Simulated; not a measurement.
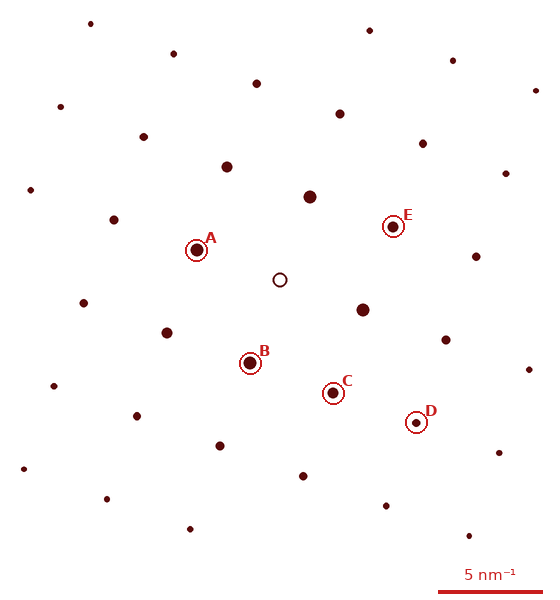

Computed electron diffraction pattern, 120 kV, single scattering only, B = 1 Å². The zone axis points towards the electron source and the pattern is seen from the source side.

Ta, space group Im-3m (No. 229), a = 3.32 Å. Structure: the end point of a relaxation with DFT, PBE, plane waves (420 eV) with PAW, scalar-relativistic.

Spot A is indexed -1 -1 0 and spot B 1 -1 0.

Give hkl for C, D, E.

Answer. C = −A + B = 2 0 0 (d = 1.661 Å). D = −2A + B = 3 1 0 (d = 1.050 Å). E = −A − B = 0 2 0 (d = 1.661 Å).

Find the zone axis.

Answer. The cross product of A and B is parallel to [001]; every spot obeys hu + kv + lw = 0.

Run time: the PBE relaxation behind this took 5.7 s on one thread (processor not recorded). The program was a development build.
